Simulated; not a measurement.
**From Si to Hf**

System: Si (P6₃/mmc, 4 atoms in the cell).
Method of run A: DFT LDA, scalar-relativistic, plane waves, PAW, no spin polarisation.
System of run B: Hf (P6₃/mmc, 4 atoms in the cell).

On run A: The structure derives from a Materials Project entry. On run B: The structure was made by swapping elements on the sites of another compound; it need not be a known phase. It belongs to a series of runs on one base structure; here: Si -> Hf on all its sites. Text and figures count atoms from 1; the logs count them from 0 in places.

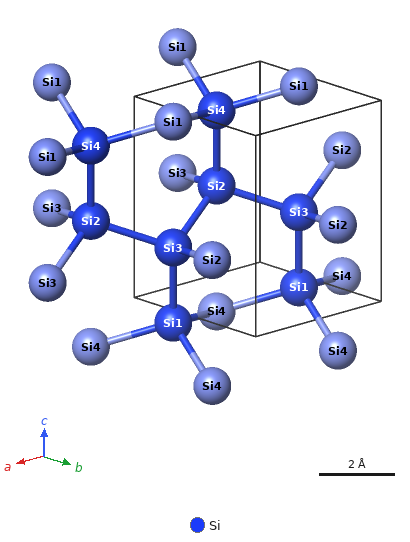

**Figure 1.** The structure (ball-and-stick view of the cell of the calculation, repeated 2 × 1 × 1, seen at an oblique angle; neighbours outside the cell are drawn fainter; atoms are numbered from 1 in the order of the input).

The input, run A:
```yaml
crystal:
  lattice:
    - [3.8313174605, 0.0, 0.0]
    - [-1.9156587303, 3.3180182508, 0.0]
    - [0.0, 0.0, 6.3326220002]
  atoms:
    - { symbol: Si, position: [0.33333333, 0.66666667, 0.0630095] }
    - { symbol: Si, position: [0.66666667, 0.33333333, 0.5630095] }
    - { symbol: Si, position: [0.33333333, 0.66666667, 0.4369905] }
    - { symbol: Si, position: [0.66666667, 0.33333333, 0.9369905] }
basis:
  ecutwfc: 420
kpoints:
  mp_grid: { grid: [6, 6, 4] }
hamiltonian:
  xc: lda
scf:
  occupations: { method: gaussian, width: 0.1 }
output:
  forces: true
  stress: true
  eigenvalues: true
```

Launched with:
```bash
dft run input.yaml --threads 1 --pin off --max-ram 2560MiB --backend cpu --events-out ev --progress --plain --runs-dir out
```

Hardware: 1 thread of Oxide Virtual Turin-like (Zen 5), 32 GiB of memory available, shared host.

Output, shortened to warnings, some set-up lines, iterations and results (run A):
```
Basis set: ecut = 420 eV, 1581 PW (Γ)
Symmetry: 24 space group operations
k-points: 21 of 144
Initial density: superposition of atomic densities (neutral atoms: chi_scale 0, normalization atom), corrected by the library's trained network
[...]
SCF iter   1: F=—  HF=-2434.516020 eV  |F-HF|=—  |Δ(HF+E_count)|=         —  Δρ=3.88e-3  dr2=7.35e-3  ethr=1.77e-3  ⟨swp⟩=5.9  Hψ=1763  notcnv=0
SCF iter   2: F=—  HF=-2434.514859 eV  |F-HF|=—  |Δ(HF+E_count)|=   1.16e-3  Δρ=1.80e-3  dr2=1.46e-3  ethr=4.60e-5  ⟨swp⟩=1.6  Hψ=499  notcnv=0
SCF iter   3: F=—  HF=-2434.514600 eV  |F-HF|=—  |Δ(HF+E_count)|=   2.60e-4  Δρ=1.09e-4  dr2=5.99e-6  ethr=9.14e-6  ⟨swp⟩=1.7  Hψ=326  notcnv=0
SCF iter   4: F=—  HF=-2434.514601 eV  |F-HF|=—  |Δ(HF+E_count)|=   1.10e-6  Δρ=1.44e-5  dr2=1.20e-7  ethr=3.75e-8  ⟨swp⟩=2.3  Hψ=408  notcnv=0
SCF iter   5: F=-2434.514601 eV  HF=-2434.514601 eV  |F-HF|=1.63e-9  |Δ(HF+E_count)|=   2.05e-8  Δρ=3.87e-6  dr2=5.39e-9  ethr=7.48e-10  ⟨swp⟩=2.4  Hψ=404  notcnv=0
SCF iter   6: F=-2434.514601 eV  HF=-2434.514601 eV  |F-HF|=1.46e-11  |Δ(HF+E_count)|=   2.04e-9  Δρ=2.10e-7  dr2=4.14e-11  ethr=3.37e-11  ⟨swp⟩=1.7  Hψ=781  notcnv=0
SCF 1 converged in 6 iterations: F = -2434.514601 eV  dr2 = 4.14e-11
SCF converged after 6 iterations
Free energy (F): -2434.514601 eV
Harris-Foulkes:  -2434.514601 eV  (|F-HF|=1.46e-11)
Internal energy: -2434.514429 eV  (E = F + TS)
E sigma→0 (E₀):  -2434.514515 eV
Entropy (-TS):   -0.000172 eV (-0.043 meV/atom)
Fermi energy:    6.403122 eV
--- Per-component energies (eV) ---
  E_band       = 15.086826
  E_kinetic    = 161.651353
  E_local      = -115.576416  (includes V_loc(G=0)·N_el)
  E_nonlocal   = 107.867748
  E_hartree    = 30.506546
  E_xc         = -219.065923
  E_vxc        = -188.336658  (∫ρ·V_xc dr)
  E_paw        = -1944.578329  (= ΣΔE_a)
  E_vpaw       = -11.532365  (= ΣTr[D̂ρ^β])
  E_aug_tail   = 0.000023  (compensation charges beyond the density's cutoff)
  E_ewald      = -455.656753
  E_core_change = 0.337323  (= ΣΔE_core)
  E_smearing   = -0.000172  (= −TS)
  E_closure    = 0.000000  (closes the sum)
  Σ components = -2434.514601   (vs F -2434.514601, Δ=0.00e0)
--- Forces (eV/Å), atoms counted from 1 ---
  atom   1  Si     0.00000000     0.00000000    -0.02282069
  atom   2  Si    -0.00000000    -0.00000000    -0.02282069
  atom   3  Si     0.00000000     0.00000000     0.02282069
  atom   4  Si    -0.00000000    -0.00000000     0.02282069
  max |Σ_I F_I| component: 1.04e-17 eV/Å
--- Stress (GPa, compression-positive) ---
       -1.943519       0.000000       0.000000
        0.000000      -1.943519       0.000000
        0.000000       0.000000      -2.087227
  P = ⅓ Tr σ = -1.9914 GPa (-19.914 kbar)
```

The input of run B differs as follows (lines with − go, lines with + come):
```diff
-    - [3.8313174605, 0.0, 0.0]
-    - [-1.9156587303, 3.3180182508, 0.0]
-    - [0.0, 0.0, 6.3326220002]
+    - [5.1760943002, 0.0, 0.0]
+    - [-2.5880471501, 4.4826291563, 0.0]
+    - [0.0, 0.0, 8.5621487495]
-    - { symbol: Si, position: [0.33333333, 0.66666667, 0.0630095] }
-    - { symbol: Si, position: [0.66666667, 0.33333333, 0.5630095] }
-    - { symbol: Si, position: [0.33333333, 0.66666667, 0.4369905] }
-    - { symbol: Si, position: [0.66666667, 0.33333333, 0.9369905] }
+    - { symbol: Hf, position: [0.3333333333, 0.6666666667, 0.0630332931] }
+    - { symbol: Hf, position: [0.6666666667, 0.3333333333, 0.5630332931] }
+    - { symbol: Hf, position: [0.3333333333, 0.6666666667, 0.4369667069] }
+    - { symbol: Hf, position: [0.6666666667, 0.3333333333, 0.9369667069] }
-  mp_grid: { grid: [6, 6, 4] }
+  mp_grid: { grid: [6, 6, 2] }
```

What does this change do to the results?

The total energies belong to different systems, so their difference says nothing on which is more stable or more accurate. The gap of 0.31 eV on the mesh closes. The pressure goes from −1.99 to −9.06 GPa. The largest force goes from 0.023 to 0.114 eV/Å. The volume per atom goes from 20.13 to 49.67 Å³. The SCF takes 8 iterations against 6. The irreducible k-points go from 21 to 14. The plane waves at Γ go from 1581 to 3887.

Output, shortened to warnings, some set-up lines, iterations and results (run B):
```
Basis set: ecut = 420 eV, 3887 PW (Γ)
Symmetry: 24 space group operations
k-points: 14 of 72
Initial density: superposition of atomic densities (neutral atoms: chi_scale 0, normalization atom), corrected by the library's trained network
[...]
SCF iter   1: F=—  HF=-61893.690447 eV  |F-HF|=—  |Δ(HF+E_count)|=         —  Δρ=5.42e-3  dr2=9.36e-2  ethr=1.77e-3  ⟨swp⟩=4.4  Hψ=2735  notcnv=0
SCF iter   2: F=—  HF=-61893.675515 eV  |F-HF|=—  |Δ(HF+E_count)|=   1.49e-2  Δρ=1.89e-3  dr2=4.33e-3  ethr=9.00e-5  ⟨swp⟩=3.0  Hψ=1740  notcnv=0
SCF iter   3: F=—  HF=-61893.681995 eV  |F-HF|=—  |Δ(HF+E_count)|=   6.48e-3  Δρ=1.78e-3  dr2=5.90e-3  ethr=4.16e-6  ⟨swp⟩=2.1  Hψ=1631  notcnv=0
SCF iter   4: F=—  HF=-61893.674119 eV  |F-HF|=—  |Δ(HF+E_count)|=   7.88e-3  Δρ=2.65e-4  dr2=6.23e-5  ethr=4.16e-6  ⟨swp⟩=2.0  Hψ=1601  notcnv=0
SCF iter   5: F=—  HF=-61893.674053 eV  |F-HF|=—  |Δ(HF+E_count)|=   6.62e-5  Δρ=1.11e-4  dr2=1.40e-5  ethr=5.99e-8  ⟨swp⟩=2.0  Hψ=1573  notcnv=0
SCF iter   6: F=—  HF=-61893.674054 eV  |F-HF|=—  |Δ(HF+E_count)|=   1.54e-6  Δρ=3.95e-5  dr2=2.29e-6  ethr=1.34e-8  ⟨swp⟩=2.0  Hψ=1564  notcnv=0
SCF iter   7: F=—  HF=-61893.674055 eV  |F-HF|=—  |Δ(HF+E_count)|=   2.84e-7  Δρ=1.09e-5  dr2=1.45e-7  ethr=2.20e-9  ⟨swp⟩=2.0  Hψ=945  notcnv=0
SCF iter   8: F=-61893.674055 eV  HF=-61893.674055 eV  |F-HF|=2.31e-8  |Δ(HF+E_count)|=   5.88e-8  Δρ=4.21e-6  dr2=4.18e-8  ethr=9.62e-11  ⟨swp⟩=9.0  Hψ=3479  notcnv=0
SCF 1 converged in 8 iterations: F = -61893.674055 eV  dr2 = 4.18e-8
SCF converged after 8 iterations
Free energy (F): -61893.674055 eV
Harris-Foulkes:  -61893.674055 eV  (|F-HF|=2.31e-8)
Internal energy: -61893.598366 eV  (E = F + TS)
E sigma→0 (E₀):  -61893.636210 eV
Entropy (-TS):   -0.075689 eV (-18.922 meV/atom)
Fermi energy:    6.725893 eV
--- Per-component energies (eV) ---
  E_band       = -1283.269552
  E_kinetic    = 1677.293486
  E_local      = -30331.564002  (includes V_loc(G=0)·N_el)
  E_nonlocal   = -4933.738786
  E_hartree    = 13843.236768
  E_xc         = -1173.010779
  E_vxc        = -1043.228809  (∫ρ·V_xc dr)
  E_paw        = -26739.465416  (= ΣΔE_a)
  E_vpaw       = 5661.494784  (= ΣTr[D̂ρ^β])
  E_aug_tail   = -0.000006  (compensation charges beyond the density's cutoff)
  E_ewald      = -14246.178601
  E_core_change = 9.828970  (= ΣΔE_core)
  E_smearing   = -0.075689  (= −TS)
  E_closure    = 0.000000  (closes the sum)
  Σ components = -61893.674055   (vs F -61893.674055, Δ=0.00e0)
--- Forces (eV/Å), atoms counted from 1 ---
  atom   1  Hf    -0.00000000    -0.00000000    -0.11399525
  atom   2  Hf     0.00000000     0.00000000    -0.11399525
  atom   3  Hf     0.00000000    -0.00000000     0.11399525
  atom   4  Hf     0.00000000     0.00000000     0.11399525
  max |Σ_I F_I| component: 2.78e-17 eV/Å
--- Stress (GPa, compression-positive) ---
       -9.054910      -0.000000       0.000000
        0.000000      -9.054910       0.000000
        0.000000       0.000000      -9.064813
  P = ⅓ Tr σ = -9.0582 GPa (-90.582 kbar)
```

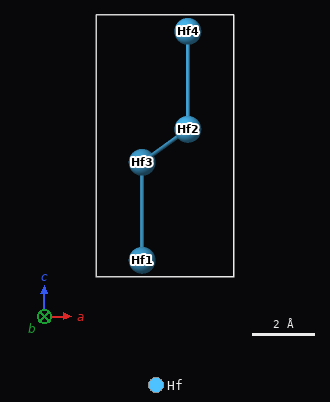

**Figure 2.** The input structure of run B (ball-and-stick view of the cell of the calculation, along the b axis; atoms are numbered from 1 in the order of the input).

The two runs side by side:

| quantity | run A | run B |
| --- | --- | --- |
| outcome | converged | converged |
| free energy per atom (eV) | −608.6287 | −15473.4185 |
| energy per atom, smearing taken to zero (eV) | −608.6286 | −15473.4091 |
| gap on the mesh (eV) | 0.31 | 0.00 |
| pressure (GPa) | −1.99 | −9.06 |
| volume per atom (Å³) | 20.13 | 49.67 |
| largest force (eV/Å) | 0.023 | 0.114 |
| SCF iterations | 6 | 8 |
| irreducible k-points | 21 | 14 |
| plane waves at Γ | 1581 | 3887 |
| wall time (shared host) | 1.5 s | 8.9 s |

For run B: Spin–orbit coupling is left out, which matters for Hf. The cell is under a tension of 9.1 GPa at this level, so it is not at its volume of zero pressure.
